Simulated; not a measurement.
Run report: Zr₆HN₆, single-point calculation (part 2 of 2)

Zr₆HN₆ (slab, 26 atoms in the cell); DFT PBE+D3(BJ), scalar-relativistic, plane waves, PAW, no spin polarisation; cutoff 420 eV, 3×3×1 k-mesh, Gaussian smearing of 0.1 eV. The structure derives from an entry of the Crystallography Open Database. It belongs to a series of runs on one base structure; here: the whole at its places in the relaxed adsorbed structure.

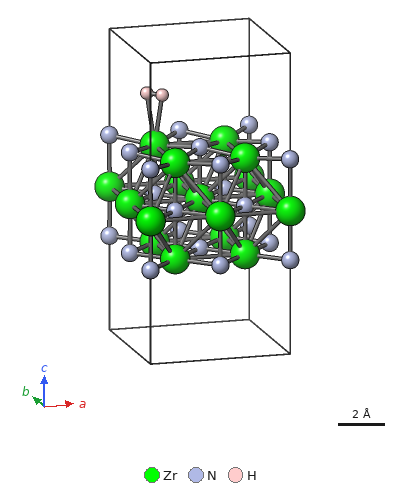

Fig. 1: The structure (ball-and-stick view of the cell of the calculation, with the vacuum cut short, seen slightly off an axis). An atom can appear more than once, as a periodic image.

## Output, continued
```
SCF iter   1: F=—  HF=-54887.285262 eV  |F-HF|=—  |Δ(HF+E_count)|=         —  Δρ=2.94e-3  dr2=5.96e-1  ethr=1.77e-3  p=-0.072 e·Å  D=-1.39e-2 V/Å  ΔV_dip=0.32 eV  dr2_dipole=1.37e-1  V_vac-E_F(+/−)=2.79/2.48 eV  ⟨swp⟩=9.0  Hψ=3302  notcnv=0
efield: sawtooth ramp at fractional position 0.9813 (placed from the atoms, in the widest stretch of the axis that holds none; the zero of the levels goes with the place), width 0.0400; the density the first Hamiltonian is built on has a dipole p = -0.072 e·Å; the dipole correction subtracts the counter field D = -1.39e-2 V/Å, which shifts the + side's vacuum level by +0.32 eV against the − side's; the planar-averaged density in the ramp window peaks in size at 6.9e-5 e/Å³
preconditioner: auto → LDOS  [insulator: Δε(μ)=0.165 eV  Ē_g=8.409 eV  σ=0.100 eV  W_gap=0.75  n_scr=130 (ndim 8)  ℏωp=12.7 eV  f_vac=0.618  D(μ)=7.30/eV (n_scr^D=28)  ε∞_Penn≈3.3  β→1.0]
SCF iter   2: F=—  HF=-54887.258436 eV  |F-HF|=—  |Δ(HF+E_count)|=   2.68e-2  Δρ=3.45e-3  dr2=6.59e-1  ethr=2.89e-4  p=0.224 e·Å  D=4.29e-2 V/Å  ΔV_dip=-0.97 eV  dr2_dipole=1.33e-1  V_vac-E_F(+/−)=1.67/2.65 eV  ⟨swp⟩=4.0  Hψ=1345  notcnv=0  defer=76
SCF iter   3: F=—  HF=-54887.172551 eV  |F-HF|=—  |Δ(HF+E_count)|=   8.59e-2  Δρ=1.00e-3  dr2=2.46e-2  ethr=2.89e-4  p=0.092 e·Å  D=1.76e-2 V/Å  ΔV_dip=-0.40 eV  dr2_dipole=1.11e-2  V_vac-E_F(+/−)=2.22/2.62 eV  ⟨swp⟩=3.0  Hψ=971  notcnv=0  defer=57
SCF iter   4: F=—  HF=-54887.170074 eV  |F-HF|=—  |Δ(HF+E_count)|=   2.48e-3  Δρ=3.69e-4  dr2=4.53e-3  ethr=1.20e-5  p=0.126 e·Å  D=2.41e-2 V/Å  ΔV_dip=-0.55 eV  dr2_dipole=2.84e-3  V_vac-E_F(+/−)=2.10/2.65 eV  ⟨swp⟩=2.0  Hψ=932  notcnv=0  defer=67
SCF iter   5: F=—  HF=-54887.169787 eV  |F-HF|=—  |Δ(HF+E_count)|=   2.87e-4  Δρ=2.67e-4  dr2=9.08e-4  ethr=2.20e-6  p=0.143 e·Å  D=2.74e-2 V/Å  ΔV_dip=-0.62 eV  dr2_dipole=1.53e-4  V_vac-E_F(+/−)=2.05/2.67 eV  ⟨swp⟩=2.2  Hψ=913  notcnv=0  defer=67
SCF iter   6: F=—  HF=-54887.169667 eV  |F-HF|=—  |Δ(HF+E_count)|=   1.20e-4  Δρ=1.04e-4  dr2=2.24e-4  ethr=4.41e-7  p=0.151 e·Å  D=2.90e-2 V/Å  ΔV_dip=-0.66 eV  dr2_dipole=2.52e-5  V_vac-E_F(+/−)=2.03/2.68 eV  ⟨swp⟩=2.0  Hψ=851  notcnv=0  defer=67
SCF iter   7: F=—  HF=-54887.169652 eV  |F-HF|=—  |Δ(HF+E_count)|=   1.58e-5  Δρ=3.14e-5  dr2=3.14e-5  ethr=1.09e-7  p=0.153 e·Å  D=2.94e-2 V/Å  ΔV_dip=-0.67 eV  dr2_dipole=1.22e-5  V_vac-E_F(+/−)=2.02/2.69 eV  ⟨swp⟩=2.2  Hψ=843  notcnv=0  defer=67
SCF iter   8: F=—  HF=-54887.169464 eV  |F-HF|=—  |Δ(HF+E_count)|=   1.88e-4  Δρ=2.76e-5  dr2=1.25e-5  ethr=1.52e-8  p=0.155 e·Å  D=2.98e-2 V/Å  ΔV_dip=-0.68 eV  dr2_dipole=2.55e-6  V_vac-E_F(+/−)=2.02/2.70 eV  ⟨swp⟩=2.8  Hψ=1157  notcnv=0  defer=68
SCF iter   9: F=—  HF=-54887.169463 eV  |F-HF|=—  |Δ(HF+E_count)|=   7.69e-7  Δρ=1.08e-5  dr2=2.62e-6  ethr=6.05e-9  p=0.156 e·Å  D=3.00e-2 V/Å  ΔV_dip=-0.68 eV  dr2_dipole=5.67e-7  V_vac-E_F(+/−)=2.02/2.70 eV  ⟨swp⟩=2.0  Hψ=844  notcnv=0  defer=68
SCF iter  10: F=—  HF=-54887.169463 eV  |F-HF|=—  |Δ(HF+E_count)|=   3.49e-7  Δρ=6.03e-6  dr2=7.71e-7  ethr=1.27e-9  p=0.157 e·Å  D=3.00e-2 V/Å  ΔV_dip=-0.68 eV  dr2_dipole=3.85e-11  V_vac-E_F(+/−)=2.02/2.70 eV  ⟨swp⟩=2.8  Hψ=963  notcnv=0  defer=68
SCF iter  11: F=—  HF=-54887.169464 eV  |F-HF|=—  |Δ(HF+E_count)|=   1.92e-7  Δρ=2.89e-6  dr2=1.69e-7  ethr=3.74e-10  p=0.157 e·Å  D=3.01e-2 V/Å  ΔV_dip=-0.68 eV  dr2_dipole=1.22e-9  V_vac-E_F(+/−)=2.02/2.70 eV  ⟨swp⟩=2.6  Hψ=872  notcnv=0  defer=69
SCF iter  12: F=-54887.169464 eV  HF=-54887.169464 eV  |F-HF|=2.08e-8  |Δ(HF+E_count)|=   7.28e-8  Δρ=1.28e-6  dr2=3.86e-8  ethr=4.85e-11  p=0.157 e·Å  D=3.01e-2 V/Å  ΔV_dip=-0.68 eV  dr2_dipole=2.42e-9  V_vac-E_F(+/−)=2.02/2.70 eV  ⟨swp⟩=32.6  Hψ=3775  notcnv=0
SCF 1 converged in 12 iterations: F = -54887.169464 eV  dr2 = 3.86e-8
  greatest PAW one-centre occupation: 0.996 electrons in one spin orbital (limit 2), on the Zr atom at site 11 (counted from 0), in its partial waves of l = 0
SCF converged after 12 iterations
Free energy (F): -54887.169464 eV
Harris-Foulkes:  -54887.169464 eV  (|F-HF|=2.08e-8)
Internal energy: -54887.125205 eV  (E = F + TS)
E sigma→0 (E₀):  -54887.147334 eV
Entropy (-TS):   -0.044259 eV (-1.702 meV/atom)
Fermi energy:    3.958024 eV
Dipole field:    D = 0.030037 V/Å  (p = 0.156594 e·Å, saw-weighted, corrected)
Work function:   Φ+ = 2.0187 eV   Φ− = 2.7002 eV
Levels:          The Fermi level and band energies are counted from a zero that moves with the ramp; work functions are not
--- Per-component energies (eV) ---
  E_band       = -3138.224629
  E_kinetic    = 5613.685219
  E_local      = -183100.133065  (includes V_loc(G=0)·N_el)
  E_nonlocal   = 1485.826585
  E_hartree    = 88646.195635
  E_xc         = -2697.460727
  E_vxc        = -3255.816283  (∫ρ·V_xc dr)
  E_paw        = -36966.137939  (= ΣΔE_a)
  E_vpaw       = -1181.002594  (= ΣTr[D̂ρ^β])
  E_aug_tail   = -0.001060  (compensation charges beyond the density's cutoff)
  E_efield     = 0.002352  (sawtooth field / dipole correction)
  E_vefield    = 6.829851  (∫n·V_field dr)
  E_ewald      = 72137.972010
  E_disp       = -7.074216  (pairwise vdW)
  E_smearing   = -0.044259  (= −TS)
  E_closure    = 0.000000  (closes the sum)
  Σ components = -54887.169464   (vs F -54887.169464, Δ=0.00e0)
--- Forces (eV/Å), atoms counted from 1 ---
  atom   1  Zr    -0.00046784     0.00011590     1.27663349
  atom   2  Zr    -0.00072694     0.00028780     1.16922582
  atom   3  Zr    -0.00044378     0.00024542     1.28919160
  atom   4  Zr    -0.00048398     0.00015420     1.27702195
  atom   5  N      0.02448699    -0.02512344    -1.24096094
  atom   6  N      0.02483255     0.02666411    -1.26821522
  atom   7  N     -0.02703178    -0.02544953    -1.26887566
  atom   8  N     -0.02630857     0.02591655    -1.23992686
  atom   9  Zr    -0.00059345     0.00068748    -0.00232286
  atom  10  Zr    -0.00090860    -0.00084864    -0.00019867
  atom  11  Zr     0.00128657     0.00169200     0.00023207
  atom  12  Zr     0.00272567    -0.00299554     0.00047338
  atom  13  N      0.00141128     0.00012715     0.00315061
  atom  14  N     -0.00061979     0.00019836     0.00189794
  atom  15  N     -0.00128261     0.00066881     0.00927949
  atom  16  N      0.00006638    -0.00104650     0.00279105
  atom  17  Zr     0.00670967    -0.00032219    -0.00141278
  atom  18  Zr     0.00138985    -0.00147339     0.00191018
  atom  19  Zr    -0.00585261     0.00559367     0.00108647
  atom  20  Zr    -0.00104494    -0.00345005    -0.00096680
  atom  21  N     -0.00014656    -0.00005540    -0.00544568
  atom  22  N      0.00101794     0.00137496    -0.00151637
  atom  23  N     -0.00112398    -0.00057405    -0.00257908
  atom  24  N     -0.00053496     0.00010536     0.00076444
  atom  25  H     -0.00172107     0.00169280     0.00621924
  atom  26  H      0.00536449    -0.00418583    -0.00725332
  max |Σ_I F_I| component: 2.03e-4 eV/Å
--- Band table (eV; the first three rows and the last of 5) ---
  k-point 0: bands = ["-46.0494", "-46.0024", "-45.9834", "-45.9447", "-45.8498", "-45.7873", "-45.7855", "-45.7378", "-45.5006", "-45.4682", "-45.4655", "-45.4158", "-24.6434", "-24.6410", "-24.5789", "-24.5786", "-24.4531", "-24.3866", "-24.3861", "-24.3422", "-24.3410", "-24.2359", "-24.2283", "-24.1856", "-24.1855", "-24.1744", "-24.1676", "-24.0221", "-23.8545", "-23.8538", "-23.7931", "-23.7930", "-23.7356", "-23.7343", "-23.7077", "-23.6981", "-23.6842", "-23.6839", "-23.5931", "-23.5464", "-23.5460", "-23.5028", "-23.4444", "-23.4425", "-23.3832", "-23.3830", "-23.3795", "-23.3781", "-12.3723", "-12.1101", "-11.5570", "-11.3169", "-11.1739", "-10.9838", "-10.9748", "-10.9010", "-10.1920", "-10.1906", "-9.8142", "-9.7954", "-5.4005", "-3.7054", "-3.7038", "-3.1982", "-3.1765", "-2.5085", "-2.4949", "-2.2016", "-2.2016", "-1.7284", "-1.7172", "-1.7059", "-1.4599", "-1.4543", "-1.2160", "-1.1404", "-1.1400", "-1.1192", "-1.1114", "-1.1101", "-1.1013", "-0.8166", "-0.5366", "-0.5071", "-0.2756", "-0.2752", "-0.0728", "0.1090", "0.1093", "0.2665", "0.3837", "0.3939", "0.4784", "1.0794", "1.0797", "1.2014", "1.4544", "1.4546", "1.5125", "1.5257", "1.6909", "3.0117", "3.7364", "4.0846", "4.1057", "4.2296", "4.2466", "4.8140", "4.9304", "4.9866", "5.1989", "5.5299", "5.6573", "5.6977", "5.7188", "5.7371", "5.7623", "5.8007", "6.1084", "6.2116", "6.2120", "6.2818", "6.3228", "6.3242", "6.3279", "6.3713", "6.4885", "6.5497", "6.5562"]
  k-point 1: bands = ["-46.0361", "-46.0096", "-45.9781", "-45.9562", "-45.8349", "-45.8019", "-45.7750", "-45.7493", "-45.4921", "-45.4752", "-45.4541", "-45.4286", "-24.5691", "-24.5393", "-24.5127", "-24.4447", "-24.4385", "-24.4117", "-24.3967", "-24.3114", "-24.2868", "-24.2473", "-24.2084", "-24.1917", "-24.1698", "-24.1570", "-24.1001", "-24.0136", "-23.9992", "-23.8959", "-23.8867", "-23.8243", "-23.7668", "-23.7644", "-23.7316", "-23.7197", "-23.6734", "-23.6548", "-23.6253", "-23.5872", "-23.5359", "-23.5181", "-23.5167", "-23.4639", "-23.4350", "-23.4273", "-23.3778", "-23.3740", "-12.0433", "-11.8496", "-11.3540", "-11.2869", "-11.2420", "-11.0573", "-10.8597", "-10.6494", "-10.5662", "-10.4974", "-10.1840", "-10.1034", "-5.3929", "-3.1339", "-3.0380", "-2.7069", "-2.5964", "-2.0135", "-1.9017", "-1.8827", "-1.8110", "-1.8003", "-1.7613", "-1.7064", "-1.5274", "-1.4588", "-1.4295", "-1.3210", "-1.1181", "-0.9970", "-0.9432", "-0.9329", "-0.6926", "-0.6890", "-0.6582", "-0.6544", "-0.6512", "-0.5271", "-0.3860", "-0.3652", "-0.3334", "-0.3148", "-0.2501", "-0.1258", "0.0164", "0.1491", "0.1909", "0.4499", "0.5457", "1.9528", "2.1413", "2.5555", "3.0347", "3.4261", "3.9043", "4.0309", "4.0960", "4.1201", "4.2500", "4.2842", "4.3759", "4.5351", "4.6717", "4.7673", "4.9525", "5.0280", "5.1917", "5.3707", "5.8654", "5.9105", "5.9927", "6.0227", "6.0858", "6.1213", "6.2182", "6.2889", "6.3334", "6.3916", "6.8136", "6.8513", "6.8740"]
  k-point 2: bands = ["-46.0361", "-46.0097", "-45.9781", "-45.9562", "-45.8349", "-45.8019", "-45.7751", "-45.7493", "-45.4921", "-45.4752", "-45.4541", "-45.4286", "-24.5691", "-24.5393", "-24.5127", "-24.4447", "-24.4384", "-24.4117", "-24.3967", "-24.3114", "-24.2867", "-24.2473", "-24.2084", "-24.1917", "-24.1698", "-24.1570", "-24.1001", "-24.0137", "-23.9992", "-23.8960", "-23.8867", "-23.8242", "-23.7668", "-23.7644", "-23.7315", "-23.7197", "-23.6734", "-23.6548", "-23.6253", "-23.5872", "-23.5359", "-23.5181", "-23.5167", "-23.4639", "-23.4350", "-23.4273", "-23.3778", "-23.3741", "-12.0433", "-11.8496", "-11.3540", "-11.2869", "-11.2420", "-11.0573", "-10.8597", "-10.6494", "-10.5662", "-10.4974", "-10.1840", "-10.1034", "-5.3929", "-3.1339", "-3.0381", "-2.7069", "-2.5964", "-2.0135", "-1.9017", "-1.8826", "-1.8110", "-1.8003", "-1.7613", "-1.7064", "-1.5275", "-1.4587", "-1.4296", "-1.3210", "-1.1181", "-0.9971", "-0.9432", "-0.9327", "-0.6927", "-0.6889", "-0.6582", "-0.6545", "-0.6512", "-0.5270", "-0.3856", "-0.3655", "-0.3334", "-0.3153", "-0.2497", "-0.1258", "0.0167", "0.1490", "0.1909", "0.4500", "0.5457", "1.9521", "2.1413", "2.5557", "3.0346", "3.4254", "3.9040", "4.0300", "4.0959", "4.1202", "4.2501", "4.2846", "4.3741", "4.5351", "4.6700", "4.7692", "4.9527", "5.0280", "5.1909", "5.3675", "5.8687", "5.9111", "5.9919", "6.0222", "6.0852", "6.1218", "6.2172", "6.2885", "6.3324", "6.3916", "6.8181", "6.8553", "6.8771"]
  k-point 4: bands = ["-46.0238", "-46.0035", "-45.9851", "-45.9680", "-45.8208", "-45.7903", "-45.7888", "-45.7619", "-45.4826", "-45.4650", "-45.4621", "-45.4403", "-24.4907", "-24.4811", "-24.4256", "-24.4054", "-24.3854", "-24.3835", "-24.2823", "-24.2670", "-24.2543", "-24.1953", "-24.1935", "-24.1706", "-24.1489", "-24.1465", "-24.0656", "-24.0502", "-24.0212", "-23.9874", "-23.9324", "-23.9301", "-23.8620", "-23.8152", "-23.7889", "-23.7870", "-23.6935", "-23.6729", "-23.6350", "-23.6274", "-23.5183", "-23.5051", "-23.5012", "-23.4887", "-23.4849", "-23.4302", "-23.4294", "-23.4067", "-11.8380", "-11.7106", "-11.4642", "-11.4551", "-11.0445", "-10.9201", "-10.6729", "-10.6714", "-10.6588", "-10.5169", "-10.2912", "-10.2710", "-5.3914", "-2.9205", "-2.9102", "-2.4811", "-2.4662", "-2.4365", "-2.1077", "-2.0207", "-1.9799", "-1.7667", "-1.7538", "-1.4499", "-1.4459", "-1.3712", "-1.3596", "-1.2089", "-1.1574", "-1.0611", "-1.0491", "-0.9684", "-0.8503", "-0.8448", "-0.7479", "-0.7177", "-0.6091", "-0.6047", "-0.4927", "-0.3123", "-0.2956", "-0.2910", "-0.0584", "-0.0569", "-0.0290", "0.0533", "0.2434", "0.2641", "0.4111", "1.9075", "2.8954", "2.9021", "2.9766", "3.4431", "3.5866", "4.1034", "4.2141", "4.5889", "4.7137", "4.7643", "4.8930", "4.9719", "5.0582", "5.0797", "5.1374", "5.1989", "5.2766", "5.3716", "5.4790", "5.6119", "5.6834", "5.9022", "5.9091", "5.9413", "6.0111", "6.2569", "6.3655", "6.5122", "6.5130", "6.5245", "6.5737"]
```

## Key numbers

```csv
quantity,value
outcome,converged
electrons treated,206
free energy,−54887.1695 eV
"vacuum level above the Fermi level, top face",2.02 eV
"vacuum level above the Fermi level, bottom face",2.70 eV
Fermi energy,3.958 eV
gap on the k-point mesh,0.13 eV
work function (upper face),2.02 eV
largest force (length of the vector),1.289 eV/Å
hardware,"4 threads of Intel Xeon (Sapphire Rapids), 32 GiB of memory available, shared host"
wall time,16 s (CPU time 64 s)
peak memory,2.4 GiB
```
